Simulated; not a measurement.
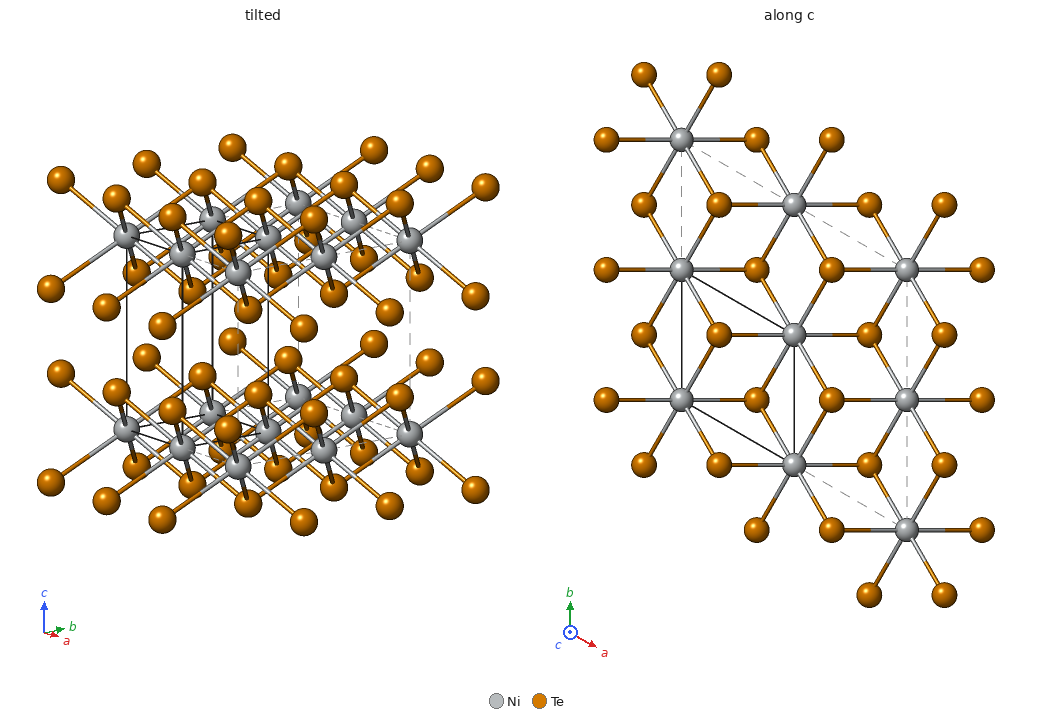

An orthographic ball-and-stick view of the structure, slightly off an axis and along the c axis. One conventional unit cell is drawn solid; the view covers 2×2×1 cells. Some atoms of the next cells are drawn as well. Cell: a = 3.841 Å, b = 3.841 Å, c = 5.270 Å, α = 90.00°, β = 90.00°, γ = 120.00°.

What structure is drawn here?

Composition: NiTe₂. Its lattice is primitive hexagonal, its space group P-3m1 (No. 164). In terms of structure types, this is cadmium iodide (CdI₂, 1T) type. One cell contains 1 Ni, 2 Te, 3 atoms in all. Ni is surrounded by six Te in a distorted octahedral arrangement at about 2.6 Å. The neighbours of Te are three Ni in a trigonal pyramidal arrangement at about 2.6 Å. The contacts within bonding distance build NiTe2 layers parallel to (001).

Starting structure: a structure as deposited in the Crystallography Open Database. Later steps of the study changed the cell or its atoms. The atoms were relaxed in a fixed cell with the program, DFT PBE+D3(BJ), scalar-relativistic, plane waves, PAW.

Timing: the PBE+D3(BJ) relaxation behind this (3 atoms in its input) needed 31 s (wall time) on one thread (processor not recorded). The program was a development build.
